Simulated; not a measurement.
Input file:

```
crystal:
  lattice:
    - [3.3077869865, 0.0, 0.0]
    - [-1.6538934933, 2.8646275606, 0.0]
    - [0.0, 0.0, 4.98288167]
  atoms:
    - { symbol: Mg, position: [0.33333333, 0.66666667, 0.00215974] }
    - { symbol: Mg, position: [0.66666667, 0.33333333, 0.50215974] }
    - { symbol: O, position: [0.33333333, 0.66666667, 0.40244026] }
    - { symbol: O, position: [0.66666667, 0.33333333, 0.90244026] }
basis:
  ecutwfc: 420
kpoints:
  mp_grid: { grid: [12, 12, 6] }
hamiltonian:
  xc: pbe
scf:
  occupations: { method: gaussian, width: 0.02 }
output:
  forces: true
  stress: true
  eigenvalues: true
  write_density: true
  write_potential: true
  elf: true
  volumetric_format: npy
relax:
  adjacent_minimum: "off"
  f_tol: 0.005
  max_steps: 80
  cell: { stress_tol: 0.05 }
```

Command:

```sh
dft run input.yaml --threads 4 --pin off --max-ram 11264MiB --backend cpu --events-out ev --progress --plain --runs-dir out
```

Below, planes, directions and counts refer to the conventional cell (a = 3.32 Å, b = 3.32 Å, c = 5.12 Å, α = 90.00°, β = 90.00°, γ = 120.00°).

The fields are those of the relaxed geometry.

Space group P6₃mc; a cell that goes back to a database of computed crystals (as listed there, or changed since), not necessarily the ambient phase.

These are results of DFT PBE, scalar-relativistic, plane waves, PAW, not measurements.

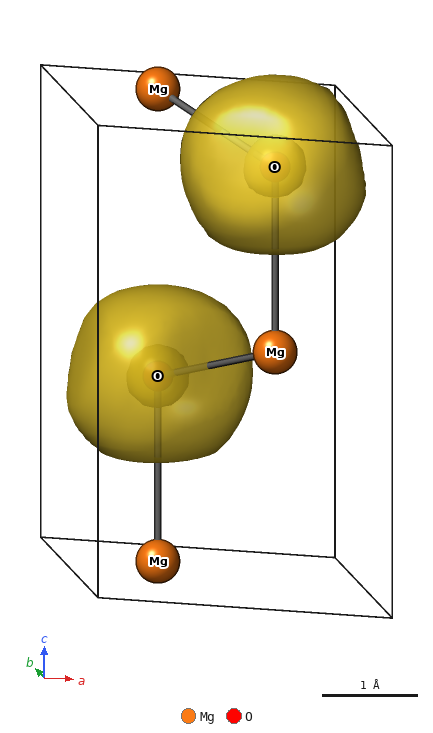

MgO. Isosurface of the ELF at 0.65 (yellow), seen slightly off an axis. Core shells and regions of very low density are left out. Sticks mark near contacts.

In a PAW calculation such maps are meaningful between the atoms, not at the nuclei.

Question: Identify the bonds, lone pairs and shells in this picture.

Answer: At this value the surface marks out two regions wrapped around O (the valence shell of each), counted in one cell of 4 atoms. Regions shared between cells count once. Profiles from the grid: Mg–O (1.99 Å): the ELF peaks at about 0.85 in the valence shell of O, 0.7 Å from its nucleus, and is about 0.35 at the midpoint; a largely ionic contact.

Time and hardware: a run of the PBE cell relaxation behind this (4 atoms in its input) needed 15 s of wall time on 4 threads of Intel Xeon Platinum 8259CL (Skylake/Cascade Lake), with a peak memory of 0.47 GiB. The host was shared, so the time is rough. The program was a development build.
